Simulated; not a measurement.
A point defect in TiO2. A set of calculations on one system.

Supercell: a = 8.66 Å, b = 8.66 Å, c = 8.66 Å, α = 117.15°, β = 101.20°, γ = 110.45°.

These are results of an electronic-structure code, DFT PBE, scalar-relativistic, plane waves, PAW, not measurements.

Core electrons are frozen (PAW), so the maps are meaningful between the atoms, not at the nuclei.

## 1. The defect

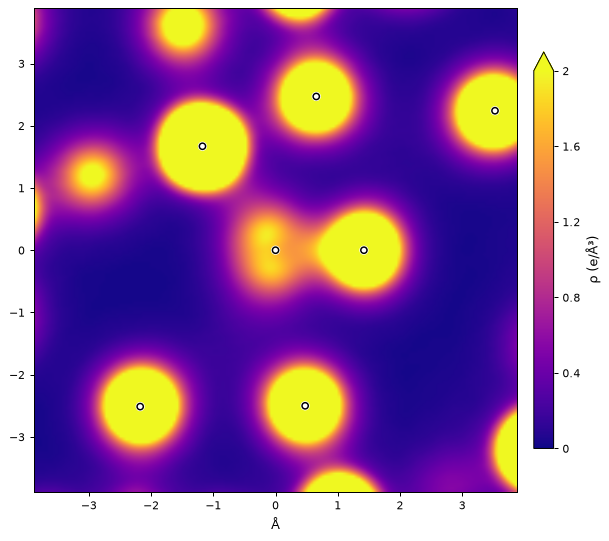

A point defect in TiO2, in a 48-site supercell (relaxed): valence pseudo-density, on a plane through the defect site (centre) and two of its neighbours; periodic copies of the defect may show near the edges. Circles mark nuclei.

Host space group Pbcn; k mesh 2×2×2, Gaussian smearing of 0.05 eV; spin-polarised. Periodic copies of the defect are only 8.7 Å apart, so its states may overlap. The defect started at one place with small seeded moments; other sites and spin states weren't tried.

Q: Which defect is it: C on an oxygen site, an oxygen vacancy or interstitial Li?

A: C on an oxygen site: the site holds an atom whose density differs from that of its host twins. Counted by group (filled d shells left out), the cell holds 2 valence electrons fewer than the perfect one, and no moment.

## 2. States near the Fermi level

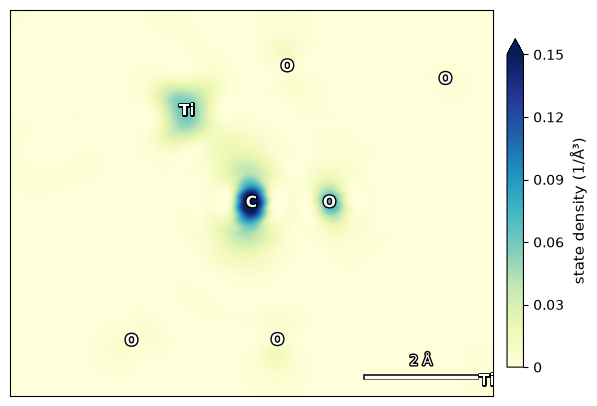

C on an oxygen site in TiO2 (48-site supercell, relaxed). Density of the Kohn–Sham states between −0.67 and −0.51 eV from the Fermi level (set midway between the highest filled and lowest empty level), scaled to one electron: a map on a plane through the defect site (centre) and two of its neighbours; periodic copies of the defect may show near the edges.

Q: Describe this state.

A: The summed density of these states is localised: about 80 % of it stands above the even share that like atoms far from the site hold, and about 45 % lies on the two atoms within 1.7 Å of the site, out of 48. The largest shares are on the C atom at the site (35 %), one Ti atom 2.1 Å from the site (10 %), one O atom 1.4 Å from the site (10 %) and two Ti atoms 2.0 Å from the site (15 % together).
- Shares are sums over atomic cells sized by the Bader volumes.
- Projected on a minimal set of atomic orbitals, a measure other than the cells, its character is Ti 3d (40 %), C 2p (35 %) and O 2p (25 %).
- The window holds 2 spin-orbitals, filled.
- The perfect supercell's gap on this k mesh is 2.5 eV (semilocal functionals narrow gaps, and a coarse mesh can miss the band edges).

## 3. Another window

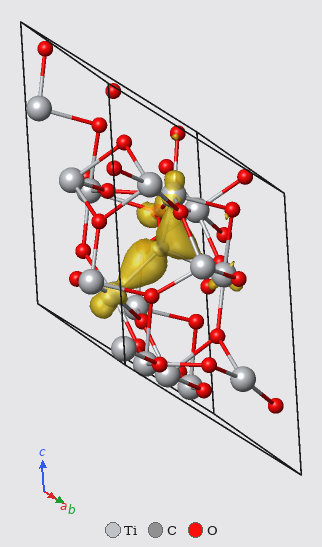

C on an oxygen site in TiO2 (48-site supercell, relaxed). Density of the Kohn–Sham states between −1.05 and −0.84 eV from the Fermi level (set midway between the highest filled and lowest empty level), scaled to one electron: yellow surface at 0.05 1/Å³, in the supercell (defect at the centre) seen slightly off an axis.

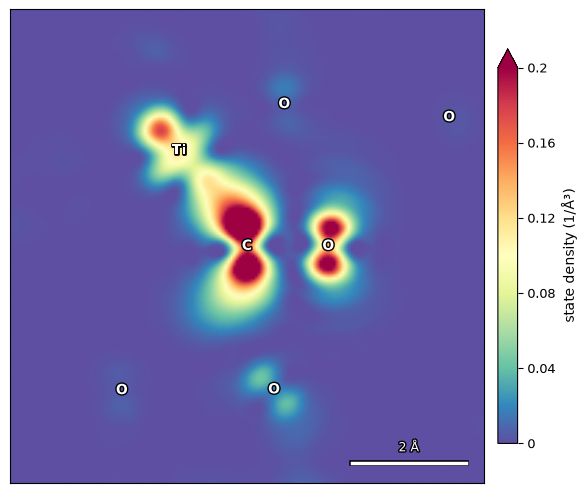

Also shown: a map on a plane through the defect site (centre) and two of its neighbours; periodic copies of the defect may show near the edges.

Q: Is this a localised defect state, and where does it sit?

A: The summed density of these states is localised: about 85 % of it stands above the even share that like atoms far from the site hold, and about 45 % lies on the two atoms within 1.7 Å of the site, out of 48. The largest shares are on the C atom at the site (35 %), one O atom 1.4 Å from the site (10 %), one Ti atom 2.0 Å from the site (10 %) and two Ti atoms 2.1 Å from the site (15 % together).
Shares are sums over atomic cells sized by the Bader volumes.
Projected on a minimal set of atomic orbitals, a measure other than the cells, its character is Ti 3d (40 %), C 2p (30 %) and O 2p (30 %).
The window holds 2 spin-orbitals, filled.
The perfect supercell's gap on this k mesh is 2.5 eV (semilocal functionals narrow gaps, and a coarse mesh can miss the band edges).

## 4. Changing the charge

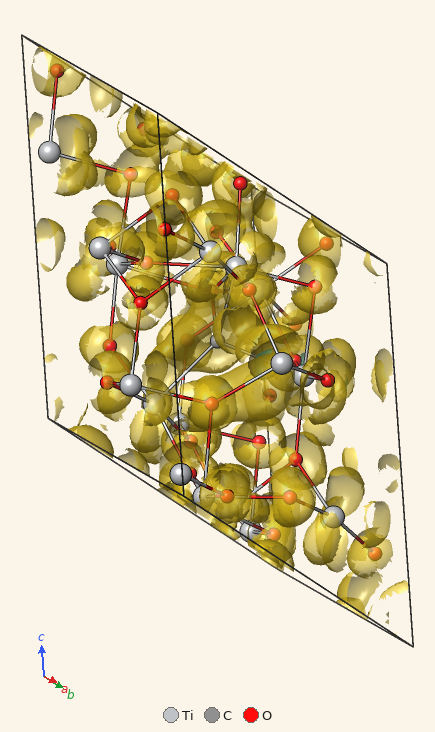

*C on an oxygen site in TiO2 (48-site supercell, charge −1 at the neutral defect's positions). Change of density from the neutral defect, for each electron added, positive where density is gained: yellow surfaces at +0.003 and cyan ones at −0.003 1/Å³, in the supercell (defect at the centre) seen slightly off an axis (the regions close to the nuclei are left out). Cores are masked to 1.0 Å (Ti), 0.6 Å (C) and 0.6 Å (O).*

Host space group Pbcn; k mesh 2×2×2, Gaussian smearing of 0.05 eV; spin-polarised; the charge is compensated by a uniform background, with no correction for the cell's size. The C atom has relaxed 0.6 Å away from where it was put; distances are from its end position. Periodic copies of the defect are only 8.7 Å apart, so its states may overlap. The defect started at one place with small seeded moments; other sites and spin states weren't tried.

Q: Where does the charge come from or go?

A: The map is the change of the whole density, so it holds the host's screening as well as the carrier: under 10 % of it stands above the even share that like atoms far from the site hold, and under 10 % lies on the two atoms within 1.7 Å of the site, out of 48. Shares are sums over atomic cells sized by the Bader volumes. The moment goes from 0.0 to 0.6 μB; a value that isn't whole means levels partly filled under the smearing. The charged cell has no gap at its Fermi level and the moment changes by less than the charge: the charge is exchanged largely with partly filled bands or levels, so in this small cell it isn't a clean charge state of the defect, whatever the isolated defect does.

Cost: 5 timed runs behind this (inputs of 48 atoms) needed 6 s to 7 min of wall time each (median 2 min), on 4 threads of Intel Xeon 6975P-C (Granite Rapids). Launch command: `dft run input.yaml --threads 4 --pin off --max-ram 10240MiB --backend cpu --events-out ev --progress --plain --runs-dir out`. The machines were shared with other jobs. The program was a development build.
